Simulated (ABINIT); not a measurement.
Geometry relaxation of TiNi (part 1 of 3)

TiNi (Pm-3m, 2 atoms in the cell), computed with Kohn-Sham DFT of a periodic cell, LDA, PseudoDojo NC SR LDA v0.4.1 standard, spin-polarised (ABINIT 10.8.3).

The structure derives from a Materials Project entry.

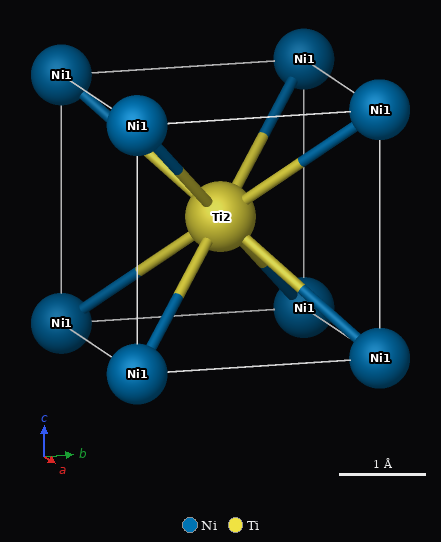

Fig. 1: The starting structure (ball-and-stick view of the cell of the calculation, seen slightly off an axis; atoms are numbered from 1 in the order of the input). An atom can appear more than once, as a periodic image. Near neighbours in the periodic cell (some may lie outside the picture): Ni has 8 Ti at 2.59 Å; Ti has 8 Ni at 2.59 Å.

### Summary

- outcome: converged
- space group (tolerance 0.01 Å): Pm-3m (221)
- electrons treated: 30
- free energy: −6178.1210 eV
- Fermi energy: 11.883 eV
- gap on the k-point mesh: none (metallic)
- net moment of the cell: 0.00 μB
- pressure: 0.00 GPa
- final volume: 25.33 Å³
- largest force (length of the vector) at the end: under 0.001 eV/Å
- final cell: a = 2.937 Å, b = 2.937 Å, c = 2.937 Å, α = 90.00°, β = 90.00°, γ = 90.00°
- hardware: 4 threads of Intel Xeon (Granite Rapids), 192 GiB of memory available, shared host

### The input
```
# Pseudopotentials
pp_dirpath "./"
pseudos "Ni.upf, Ti.upf"

# Structure
acell 3*1.0
rprim
     5.6466266280     0.0000000000     0.0000000000
     0.0000000000     5.6466266280     0.0000000000
     0.0000000000     0.0000000000     5.6466266280
ntypat 2
znucl 28 22
natom 2
typat 1 2
chkprim 0
chksymtnons 0
tolsym 1.0e-6
xred
            0.0            0.0            0.0
            1/2            1/2            1/2

# Plane-wave basis
ecut 49.0
ecutsm 0.5

# k points
kptopt 1
ngkpt 7 7 7
nshiftk 1
shiftk 0.0 0.0 0.0

# Exchange and correlation
ixc 7

# Bands and occupations
nband 20
occopt 3
tsmear 0.05 eV

# Spin
nsppol 2
spinat
     0.0000000000     0.0000000000     1.0000000000
     0.0000000000     0.0000000000     1.0000000000

# SCF cycle
nstep 80
tolvrs 1.0e-12

# Output
iomode 3
prteig 0
prtebands 0
prtwf 0
prtden 0

# Relaxation
ionmov 2
optcell 2
ntime 50
tolmxf 2.0e-5
dilatmx 1.08
```

Launched with:
```bash
mpirun --bind-to none -np 4 abinit run.abi > log 2>&1
```

### Log
```
.Version 10.8.3 of ABINIT
 Symmetries : space group Pm -3 m (#221); Bravais cP (primitive cubic)
================================================================================
 Values of the parameters that define the memory need of the present run
     intxc =       0    ionmov =       2      iscf =       7    lmnmax =       6
     lnmax =       6     mgfft =      40  mpssoang =       3    mqgrid =    3001
     natom =       2  nloc_mem =       1    nspden =       2   nspinor =       1
    nsppol =       2      nsym =      48    n1xccc =    2501    ntypat =       2
    occopt =       3   xclevel =       1
       mpw =        3771          nfft =       64000          nkpt =          20
================================================================================
================================================================================

--------------------------------------------------------------------------------
------------- Echo of variables that govern the present computation ------------
--------------------------------------------------------------------------------
 -outvars: echo values of preprocessed input variables --------
            acell      1.0000000000E+00  1.0000000000E+00  1.0000000000E+00 Bohr
              amu      5.86900000E+01  4.78800000E+01
          chkprim           0
      chksymtnons           0
          dilatmx      1.08000000E+00
             ecut      4.90000000E+01 Hartree
           ecutsm      5.00000000E-01 Hartree
           ionmov           2
              ixc           7
         kptrlatt        7    0    0      0    7    0      0    0    7
          kptrlen      3.95263864E+01
            natom           2
            nband          20
            ngfft          40      40      40
             nkpt          20
           nspden           2
           nsppol           2
            nstep          80
             nsym          48
            ntime          50
           ntypat           2
           occopt           3
          optcell           2
           prtden           0
        prtebands           0
           prteig           0
            prtwf           0
            rprim      5.6466266280E+00  0.0000000000E+00  0.0000000000E+00
                       0.0000000000E+00  5.6466266280E+00  0.0000000000E+00
                       0.0000000000E+00  0.0000000000E+00  5.6466266280E+00
          spgroup         221
           spinat      0.0000000000E+00  0.0000000000E+00  1.0000000000E+00
                       0.0000000000E+00  0.0000000000E+00  1.0000000000E+00
           tolmxf      2.00000000E-05
           tolsym      1.00000000E-06
           tolvrs      1.00000000E-12
           tsmear      1.83746611E-03 Hartree
            typat      1  2
           xangst      0.0000000000E+00  0.0000000000E+00  0.0000000000E+00
                       1.4940330640E+00  1.4940330640E+00  1.4940330640E+00
            xcart      0.0000000000E+00  0.0000000000E+00  0.0000000000E+00
                       2.8233133140E+00  2.8233133140E+00  2.8233133140E+00
             xred      0.0000000000E+00  0.0000000000E+00  0.0000000000E+00
                       5.0000000000E-01  5.0000000000E-01  5.0000000000E-01
            znucl       28.00000   22.00000

================================================================================

 chkinp: Checking input parameters for consistency.

================================================================================
== DATASET  1 ==================================================================

--- !DatasetInfo
iteration_state: {dtset: 1, }
dimensions: {natom: 2, nkpt: 20, mband: 20, nsppol: 2, nspinor: 1, nspden: 2, mpw: 3771, }
cutoff_energies: {ecut:  49.0, pawecutdg:  -1.0, }
electrons: {nelect:   3.00000000E+01, charge:   0.00000000E+00, occopt:   3.00000000E+00, tsmear:   1.83746611E-03, }
meta: {optdriver: 0, ionmov: 2, optcell: 2, iscf: 7, paral_kgb: 0, }
...

 Exchange-correlation functional for the present dataset will be:
  LDA: Perdew-Wang 92 LSD fit to Ceperley-Alder data - ixc=7
  J.P.Perdew and Y.Wang, PRB 45, 13244 (1992)

 Real(R)+Recip(G) space primitive vectors, cartesian coordinates (Bohr,Bohr^-1):
 R(1)=  5.6466266  0.0000000  0.0000000  G(1)=  0.1770969  0.0000000  0.0000000
 R(2)=  0.0000000  5.6466266  0.0000000  G(2)=  0.0000000  0.1770969  0.0000000
 R(3)=  0.0000000  0.0000000  5.6466266  G(3)=  0.0000000  0.0000000  0.1770969
 Unit cell volume ucvol=  1.8003926E+02 bohr^3
 Angles (23,13,12)=  9.00000000E+01  9.00000000E+01  9.00000000E+01 degrees

 getcut: wavevector=  0.0000  0.0000  0.0000  ngfft=  40  40  40
         ecut(hartree)=     57.154   => boxcut(ratio)=   2.08154

--- Pseudopotential description ------------------------------------------------
- pspini: atom type   1  psp file is ./Ni.upf
  28.00000  18.00000  201201                  znucl, zion, pspdat
12 -1012 2 -1 1340                            pspcod,pspxc,lmax,lloc,mmax
     nproj     2     2     2

- pspini: atom type   2  psp file is ./Ti.upf
  22.00000  12.00000  180309                  znucl, zion, pspdat
12 -1012 2 -1 1568                            pspcod,pspxc,lmax,lloc,mmax
     nproj     2     2     2

   1.03561327E+03                                ecore*ucvol(ha*bohr**3)
--------------------------------------------------------------------------------

================================================================================

=== [ionmov= 2] Broyden-Fletcher-Goldfarb-Shanno method (forces)
================================================================================

--- Iteration: ( 1/50) Internal Cycle: (1/1)
--------------------------------------------------------------------------------

---SELF-CONSISTENT-FIELD CONVERGENCE--------------------------------------------

--- !BeginCycle
iteration_state: {dtset: 1, itime: 1, icycle: 1, }
solver: {iscf: 7, nstep: 80, nline: 4, wfoptalg: 0, }
tolerances: {tolvrs: 1.00E-12, }
...

     iter   Etot(hartree)      deltaE(h)  residm     vres2   difmagsph maxmagsph
 ETOT  1  -226.55326664423    -2.266E+02 4.562E-01 5.017E+02 3.223E-01 3.223E-01
 ETOT  2  -225.77796118074     7.753E-01 4.227E-02 1.556E+04 2.564E-01 1.144E-01
 ETOT  3  -226.63306638200    -8.551E-01 1.219E-02 4.803E+03 1.018E-01 2.162E-01
 ETOT  4  -227.03687610307    -4.038E-01 3.225E-02 3.561E+01 2.260E-02 1.970E-01
 ETOT  5  -227.02867935298     8.197E-03 2.708E-03 1.436E+02 5.391E-02 1.431E-01
 ETOT  6  -227.00501270821     2.367E-02 2.751E-03 4.295E+02 4.464E-02 9.842E-02
 ETOT  7  -227.03463781807    -2.963E-02 6.568E-04 7.048E+01 3.784E-02 6.058E-02
 ETOT  8  -227.04029712037    -5.659E-03 6.152E-04 1.735E-02 2.344E-02 3.714E-02
 ETOT  9  -227.04023980601     5.731E-05 1.102E-04 7.959E-01 1.665E-02 2.049E-02
 ETOT 10  -227.04030802081    -6.821E-05 1.194E-04 1.446E-02 1.292E-02 7.567E-03
 ETOT 11  -227.04031003949    -2.019E-06 1.936E-05 1.322E-03 9.839E-03 2.273E-03
 ETOT 12  -227.04031018292    -1.434E-07 2.380E-05 9.686E-05 7.348E-04 1.538E-03
 ETOT 13  -227.04031021455    -3.163E-08 5.584E-06 1.164E-04 1.594E-03 5.595E-05
 ETOT 14  -227.04031022374    -9.192E-09 4.722E-06 4.511E-07 4.109E-05 1.486E-05
 ETOT 15  -227.04031022379    -4.678E-11 1.717E-06 1.344E-09 1.289E-05 1.974E-06
 ETOT 16  -227.04031022379     2.359E-12 1.244E-06 6.083E-11 8.994E-07 1.293E-06
 ETOT 17  -227.04031022380    -7.276E-12 5.276E-07 1.848E-12 9.863E-07 3.068E-07
 ETOT 18  -227.04031022379     2.331E-12 3.711E-07 3.018E-13 2.971E-07 1.498E-08

 At SCF step   18       vres2   =  3.02E-13 < tolvrs=  1.00E-12 =>converged.

 Cartesian components of stress tensor (hartree/bohr^3)
  sigma(1 1)=  3.03411997E-04  sigma(3 2)=  0.00000000E+00
  sigma(2 2)=  3.03411997E-04  sigma(3 1)=  0.00000000E+00
  sigma(3 3)=  3.03411997E-04  sigma(2 1)=  0.00000000E+00

--- !ResultsGS
iteration_state: {dtset: 1, itime: 1, icycle: 1, }
comment   : Summary of ground state results
lattice_vectors:
- [  5.6466266,   0.0000000,   0.0000000, ]
- [  0.0000000,   5.6466266,   0.0000000, ]
- [  0.0000000,   0.0000000,   5.6466266, ]
lattice_lengths: [   5.64663,    5.64663,    5.64663, ]
lattice_angles: [ 90.000,  90.000,  90.000, ] # degrees, (23, 13, 12)
lattice_volume:   1.8003926E+02
convergence: {deltae:  2.331E-12, res2:  3.018E-13, residm:  3.711E-07, diffor: null, }
etotal    :  -2.27040310E+02
entropy   :   0.00000000E+00
fermie    :   4.08165291E-01
cartesian_stress_tensor: # hartree/bohr^3
- [  3.03411997E-04,   0.00000000E+00,   0.00000000E+00, ]
- [  0.00000000E+00,   3.03411997E-04,   0.00000000E+00, ]
- [  0.00000000E+00,   0.00000000E+00,   3.03411997E-04, ]
pressure_GPa:  -8.9267E+00
xred      :
- [  0.0000E+00,   0.0000E+00,   0.0000E+00, Ni]
- [  5.0000E-01,   5.0000E-01,   5.0000E-01, Ti]
cartesian_forces: # hartree/bohr
- [ -0.00000000E+00,  -0.00000000E+00,  -0.00000000E+00, ]
- [ -0.00000000E+00,  -0.00000000E+00,  -0.00000000E+00, ]
force_length_stats: {min:   0.00000000E+00, max:   0.00000000E+00, mean:   0.00000000E+00, }
...

 Integrated electronic and magnetization densities in atomic spheres:
 ------------------------------------------------------------------------------------------------------------
 Radius=ratsph(iatom), smearing ratsm=  0.0000. Diff(up-dn)=approximate z local magnetic moment.
    Atom    Radius    up_density   dn_density  Total(up+dn)  Diff(up-dn)
    1 Ni   2.00000     8.197000     8.196999     16.393999     0.000000
    2 Ti   2.00000     4.746410     4.746410      9.492820     0.000000
 ------------------------------------------------------------------------------------------------------------
  Sum:                12.943409    12.943409     25.886819     0.000000
 Total magnetization (from the atomic spheres):                0.000000
 Total magnetization (exact up - dn):                          0.000000

---OUTPUT-----------------------------------------------------------------------

 Cartesian coordinates (xcart) [bohr]
  0.00000000000000E+00  0.00000000000000E+00  0.00000000000000E+00
  2.82331331400000E+00  2.82331331400000E+00  2.82331331400000E+00
 Reduced coordinates (xred)
  0.00000000000000E+00  0.00000000000000E+00  0.00000000000000E+00
  5.00000000000000E-01  5.00000000000000E-01  5.00000000000000E-01
 Cartesian forces (fcart) [Ha/bohr]; max,rms= 0.00000E+00 0.00000E+00 (free atoms)
 -0.00000000000000E+00 -0.00000000000000E+00 -0.00000000000000E+00
 -0.00000000000000E+00 -0.00000000000000E+00 -0.00000000000000E+00
 Gradient of E wrt nuclear positions in reduced coordinates (gred)
  0.00000000000000E+00  0.00000000000000E+00  0.00000000000000E+00
  0.00000000000000E+00  0.00000000000000E+00  0.00000000000000E+00
 Scale of Primitive Cell (acell) [bohr]
  1.00000000000000E+00  1.00000000000000E+00  1.00000000000000E+00
 Real space primitive translations (rprimd) [bohr]
  5.64662662800000E+00  0.00000000000000E+00  0.00000000000000E+00
  0.00000000000000E+00  5.64662662800000E+00  0.00000000000000E+00
  0.00000000000000E+00  0.00000000000000E+00  5.64662662800000E+00
 Unitary Cell Volume (ucvol) [Bohr^3]=  1.80039258443477E+02
 Angles (23,13,12)= [degrees]
  9.00000000000000E+01  9.00000000000000E+01  9.00000000000000E+01
 Lengths [Bohr]
  5.64662662800000E+00  5.64662662800000E+00  5.64662662800000E+00
 Stress tensor in cartesian coordinates (strten) [Ha/bohr^3]
  3.03411996878541E-04  0.00000000000000E+00  0.00000000000000E+00
  0.00000000000000E+00  3.03411996878555E-04  0.00000000000000E+00
  0.00000000000000E+00  0.00000000000000E+00  3.03411996878555E-04
 Total energy (etotal) [Ha]= -2.27040310223794E+02

--- Iteration: ( 2/50) Internal Cycle: (1/1)
--------------------------------------------------------------------------------

---SELF-CONSISTENT-FIELD CONVERGENCE--------------------------------------------

--- !BeginCycle
iteration_state: {dtset: 1, itime: 2, icycle: 1, }
solver: {iscf: 7, nstep: 80, nline: 4, wfoptalg: 0, }
tolerances: {tolvrs: 1.00E-12, }
...
```
